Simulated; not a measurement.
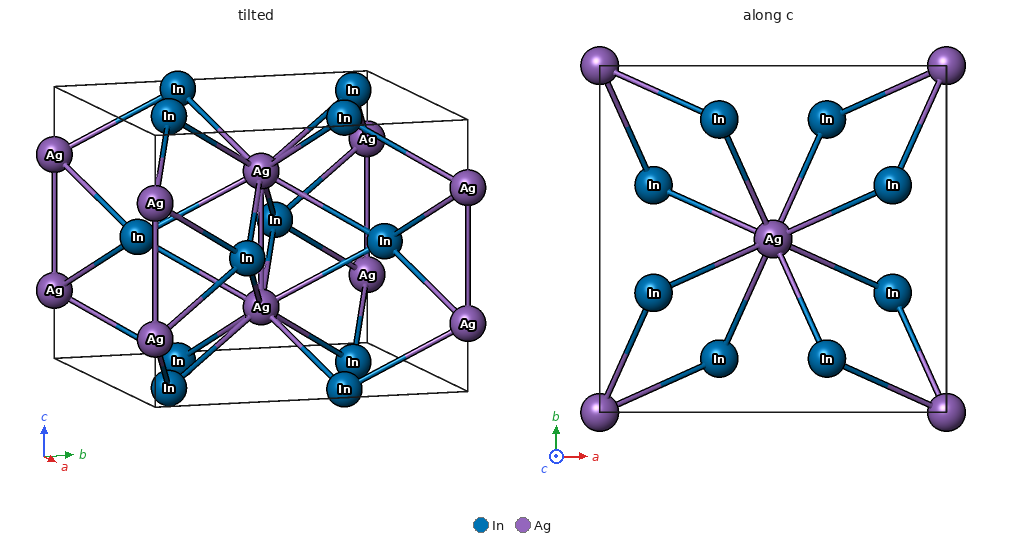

Ball-and-stick drawing of the structure, looking slightly off an axis and along the c axis. The edges of the conventional unit cell are marked.

Describe this structure.

The material is In2Ag. Space group: I4/mcm (No. 140). Lattice: body-centred tetragonal. Cell content 8 In, 4 Ag; Z = 4. The numbers of neighbours within bonding distance are In 5 and Ag 10.

The cell started as a structure as deposited in the Crystallography Open Database. The structure drawn was relaxed with DFT PBE, scalar-relativistic, plane waves, PAW.

Timing: the PBE cell relaxation behind this (6 atoms in its input) took 2.3 min on one thread (processor not recorded). The program was a development build.
